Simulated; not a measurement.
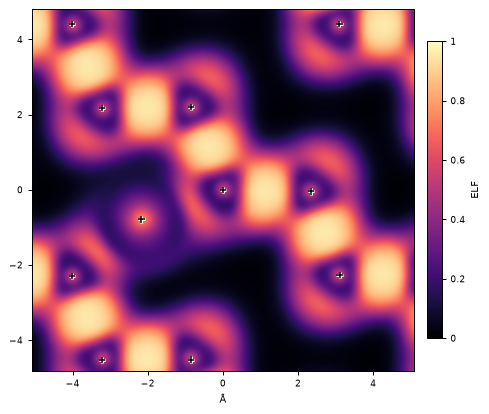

The electron localisation function on a plane through atoms (crosses mark nuclei in the plane).

All numbers below come from DFT PBE, scalar-relativistic, plane waves, PAW.

Candidates:
A. Zn$_{18}$O$_{17}$ (cell with a defect), a = 7.76 Å, b = 7.76 Å, c = 7.76 Å, α = 78.63°, β = 78.63°, γ = 78.63°. 
B. Si$_{32}$Ni (cell with a defect), a = 9.47 Å, b = 9.47 Å, c = 9.47 Å, α = 109.47°, β = 109.47°, γ = 109.47°. The program warned that a starting moment wasn't kept; spin-polarised, but the moments vanished.
C. BiTe, a = 6.50 Å, b = 6.50 Å, c = 6.50 Å, α = 90.00°, β = 90.00°, γ = 90.00°. Space group Fm-3m; computed without spin polarisation.

Which system is this?

Answer. Candidate B: Si$_{32}$Ni on the (010) plane of the calculation cell, which holds Si and Ni. Si–Ni (2.31 Å): the ELF peaks at about 0.65 in the valence shell of Si, 0.9 Å from its nucleus, and is about 0.45 at the midpoint. Si–Si (2.34 Å): the ELF peaks at about 0.95 between the atoms.

Wall-clock times: PBE cell relaxation (2 atoms), 4.2 s on 2 threads; PBE relaxation (2 runs, 33 to 35 atoms), 1.7 to 4.1 min each on 4 threads. They ran on various AMD EPYC and Arm Neoverse processors. This isn't a like-for-like benchmark. The hosts were shared with other jobs. The program was a development build.
